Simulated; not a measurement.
# Two runs on SrO₂

System: SrO₂ (I4/mmm, 3 atoms in the cell).
Method of run A: DFT PBE, scalar-relativistic, plane waves, PAW, no spin polarisation.

The structure derives from an entry of the Crystallography Open Database. Text and figures count atoms from 1; the logs count them from 0 in places.

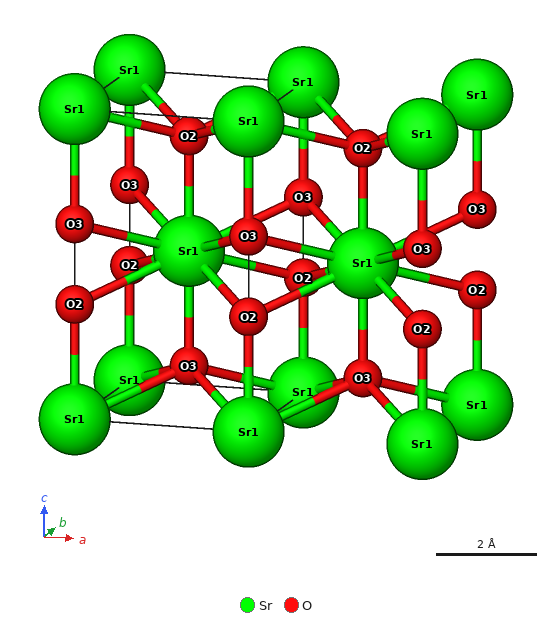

**Figure 1.** The structure (ball-and-stick view of the cell 2 times as large as that of the calculation, set on its symmetry axes, repeated 2 × 1 × 1, seen slightly off an axis; atoms are numbered from 1 in the order of the input).

Input, run A:
```yaml
crystal:
  lattice:
    - [-1.836184183, 1.836184183, 3.2072629124]
    - [1.836184183, -1.836184183, 3.2072629124]
    - [1.836184183, 1.836184183, -3.2072629124]
  atoms:
    - { symbol: Sr, position: [0.0, 0.0, 0.0] }
    - { symbol: O, position: [0.3702013467, 0.3702013467, 0.0] }
    - { symbol: O, position: [0.6297986533, 0.6297986533, 0.0] }
basis:
  ecutwfc: 520.0
kpoints:
  mp_grid: { grid: [10, 10, 10] }
hamiltonian:
  xc: pbe
scf:
  occupations: { method: gaussian, width: 0.05 }
output:
  forces: true
  stress: true
  eigenvalues: true
```

Launched with:
```bash
dft run input.yaml --threads 1 --pin off --max-ram 2048MiB --backend cpu --events-out ev --progress --plain --runs-dir out
```

Hardware: 1 thread of Arm Neoverse V1, 24 GiB of memory available, shared host.

Output, shortened to warnings, some set-up lines, iterations and results (run A):
```
Basis set: ecut = 520 eV, 1175 PW (Γ), exchange–correlation on 64×64×64 points (8 copies of the dense FFT grid, shifted against one another)
Symmetry: 16 space group operations
k-points: 102 of 1000
Initial density: superposition of atomic densities (neutral atoms: chi_scale 0, normalization atom), corrected by the library's trained network
[...]
SCF iter   1: F=—  HF=-4679.393174 eV  |F-HF|=—  |Δ(HF+E_count)|=         —  Δρ=6.30e-3  dr2=8.95e-3  ethr=1.77e-3  ⟨swp⟩=7.4  Hψ=10435  notcnv=0
SCF iter   2: F=—  HF=-4679.394779 eV  |F-HF|=—  |Δ(HF+E_count)|=   1.61e-3  Δρ=2.38e-3  dr2=9.36e-4  ethr=4.07e-5  ⟨swp⟩=2.1  Hψ=3225  notcnv=0
SCF iter   3: F=—  HF=-4679.395017 eV  |F-HF|=—  |Δ(HF+E_count)|=   2.38e-4  Δρ=1.10e-3  dr2=1.32e-4  ethr=4.26e-6  ⟨swp⟩=2.0  Hψ=2052  notcnv=0
SCF iter   4: F=—  HF=-4679.395153 eV  |F-HF|=—  |Δ(HF+E_count)|=   1.36e-4  Δρ=4.36e-4  dr2=2.45e-5  ethr=6.00e-7  ⟨swp⟩=2.6  Hψ=2450  notcnv=0
SCF iter   5: F=—  HF=-4679.395179 eV  |F-HF|=—  |Δ(HF+E_count)|=   2.60e-5  Δρ=9.55e-5  dr2=2.22e-6  ethr=1.11e-7  ⟨swp⟩=2.8  Hψ=2658  notcnv=0
SCF iter   6: F=—  HF=-4679.395180 eV  |F-HF|=—  |Δ(HF+E_count)|=   6.67e-7  Δρ=1.66e-5  dr2=1.40e-7  ethr=1.01e-8  ⟨swp⟩=2.7  Hψ=2524  notcnv=0
SCF iter   7: F=-4679.395180 eV  HF=-4679.395180 eV  |F-HF|=9.32e-10  |Δ(HF+E_count)|=   8.82e-9  Δρ=2.43e-6  dr2=1.55e-9  ethr=4.55e-10  ⟨swp⟩=6.3  Hψ=7336  notcnv=0
SCF 1 converged in 7 iterations: F = -4679.395180 eV  dr2 = 1.55e-9
SCF converged after 7 iterations
Free energy (F): -4679.395180 eV
Harris-Foulkes:  -4679.395180 eV  (|F-HF|=9.32e-10)
Internal energy: -4679.395180 eV  (E = F + TS)
E sigma→0 (E₀):  -4679.395180 eV
Fermi energy:    8.430910 eV
--- Per-component energies (eV) ---
  E_band       = -84.348030
  E_kinetic    = 591.139778
  E_local      = -1211.128356  (includes V_loc(G=0)·N_el)
  E_nonlocal   = 298.573341
  E_hartree    = 348.782645
  E_xc         = -321.058512
  E_vxc        = -350.483858  (∫ρ·V_xc dr)
  E_paw        = -3009.078824  (= ΣΔE_a)
  E_vpaw       = -110.016252  (= ΣTr[D̂ρ^β])
  E_aug_tail   = 0.001437  (compensation charges beyond the density's cutoff)
  E_ewald      = -1376.626688
  E_smearing   = -0.000000  (= −TS)
  E_closure    = -0.000000  (closes the sum)
  Σ components = -4679.395180   (vs F -4679.395180, Δ=0.00e0)
--- Forces (eV/Å), atoms counted from 1 ---
  atom   1  Sr    -0.00000000     0.00000000     0.00000000
  atom   2  O     -0.00000000    -0.00000000     3.20202218
  atom   3  O     -0.00000000    -0.00000000    -3.20202218
  max |Σ_I F_I| component: 4.44e-16 eV/Å
--- Stress (GPa, compression-positive) ---
       -2.030021      -0.000000       0.000000
       -0.000000      -2.030021       0.000000
        0.000000       0.000000      -5.540461
  P = ⅓ Tr σ = -3.2002 GPa (-32.002 kbar)
```

Run B used a changed input.

The two runs side by side:

```csv
quantity,run A,run B
outcome,converged,converged
free energy per atom (eV),−1559.7984,−1555.5901
gap on the mesh (eV),1.55,1.11
pressure (GPa),−3.20,5.67
largest force (eV/Å),3.202,0.411
SCF iterations,7,7
irreducible k-points,102,102
plane waves at Γ,1175,287
wall time (shared host),5 s,1.8 s
```

What was changed in the input?

The change (lines with − go, lines with + come):
```diff
-  ecutwfc: 520.0
+  ecutwfc: "200 eV"
```

The free energy of run B is 4208.3 meV per atom higher, which measures how much it depends on this numerical setting. The gap on the mesh goes from 1.55 to 1.11 eV. The pressure goes from −3.20 to 5.67 GPa. The largest force goes from 3.202 to 0.411 eV/Å. More plane waves can only lower the energy of a fixed Hamiltonian, so the higher cutoff gives the lower value. The number of SCF iterations is the same. The plane waves at Γ go from 1175 to 287.

Output, shortened to warnings, some set-up lines, iterations and results (run B):
```
Warning: basis.ecutwfc = 200 eV is below the records' recommended 420 eV, and the density's cutoff is lower with it unless basis.ecutrho_ratio is high enough to keep the records' density cutoff: compare with a run at a higher cutoff
Basis set: ecut = 200 eV, 287 PW (Γ), exchange–correlation on 40×40×40 points (8 copies of the dense FFT grid, shifted against one another)
Symmetry: 16 space group operations
k-points: 102 of 1000
Initial density: superposition of atomic densities (neutral atoms: chi_scale 0, normalization atom), corrected by the library's trained network
[...]
SCF iter   1: F=—  HF=-4667.685173 eV  |F-HF|=—  |Δ(HF+E_count)|=         —  Δρ=1.25e-1  dr2=2.75e0  ethr=1.77e-3  ⟨swp⟩=6.7  Hψ=9187  notcnv=0
SCF iter   2: F=—  HF=-4666.783173 eV  |F-HF|=—  |Δ(HF+E_count)|=   9.02e-1  Δρ=3.96e-2  dr2=1.48e-1  ethr=1.77e-3  ⟨swp⟩=2.0  Hψ=3775  notcnv=0
SCF iter   3: F=—  HF=-4666.767066 eV  |F-HF|=—  |Δ(HF+E_count)|=   1.61e-2  Δρ=1.02e-2  dr2=9.76e-3  ethr=6.72e-4  ⟨swp⟩=2.0  Hψ=2657  notcnv=0
SCF iter   4: F=—  HF=-4666.771442 eV  |F-HF|=—  |Δ(HF+E_count)|=   4.38e-3  Δρ=1.14e-3  dr2=3.07e-4  ethr=4.44e-5  ⟨swp⟩=2.2  Hψ=2399  notcnv=0
SCF iter   5: F=—  HF=-4666.771478 eV  |F-HF|=—  |Δ(HF+E_count)|=   3.55e-5  Δρ=2.29e-4  dr2=1.10e-5  ethr=1.39e-6  ⟨swp⟩=2.0  Hψ=2028  notcnv=0
SCF iter   6: F=—  HF=-4666.770298 eV  |F-HF|=—  |Δ(HF+E_count)|=   1.18e-3  Δρ=4.42e-5  dr2=6.08e-7  ethr=4.98e-8  ⟨swp⟩=2.1  Hψ=2622  notcnv=0
SCF iter   7: F=-4666.770298 eV  HF=-4666.770298 eV  |F-HF|=1.42e-8  |Δ(HF+E_count)|=   1.58e-9  Δρ=1.06e-5  dr2=2.09e-8  ethr=4.55e-10  ⟨swp⟩=5.8  Hψ=7020  notcnv=0
SCF 1 converged in 7 iterations: F = -4666.770298 eV  dr2 = 2.09e-8
SCF converged after 7 iterations
Free energy (F): -4666.770298 eV
Harris-Foulkes:  -4666.770298 eV  (|F-HF|=1.42e-8)
Internal energy: -4666.770298 eV  (E = F + TS)
E sigma→0 (E₀):  -4666.770298 eV
Fermi energy:    8.978831 eV
--- Per-component energies (eV) ---
  E_band       = -88.522982
  E_kinetic    = 614.893532
  E_local      = -1178.856213  (includes V_loc(G=0)·N_el)
  E_nonlocal   = 266.381272
  E_hartree    = 333.198023
  E_xc         = -329.049816
  E_vxc        = -361.067487  (∫ρ·V_xc dr)
  E_paw        = -2996.746699  (= ΣΔE_a)
  E_vpaw       = -96.309215  (= ΣTr[D̂ρ^β])
  E_aug_tail   = 0.036291  (compensation charges beyond the density's cutoff)
  E_ewald      = -1376.626688
  E_smearing   = -0.000000  (= −TS)
  E_closure    = -0.000000  (closes the sum)
  Σ components = -4666.770298   (vs F -4666.770298, Δ=0.00e0)
--- Forces (eV/Å), atoms counted from 1 ---
  atom   1  Sr     0.00000000     0.00000000     0.00000000
  atom   2  O     -0.00000000     0.00000000     0.41109505
  atom   3  O     -0.00000000     0.00000000    -0.41109505
  max |Σ_I F_I| component: 1.11e-16 eV/Å
--- Stress (GPa, compression-positive) ---
        3.202260       0.000000      -0.000000
        0.000000       3.202260       0.000000
        0.000000       0.000000      10.601888
  P = ⅓ Tr σ = 5.6688 GPa (56.688 kbar)
```

For run B: These settings are looser than, or depart from, a standard set-up, so the numbers are not reference values for this system. Warnings: the cutoff is below the recommended one.
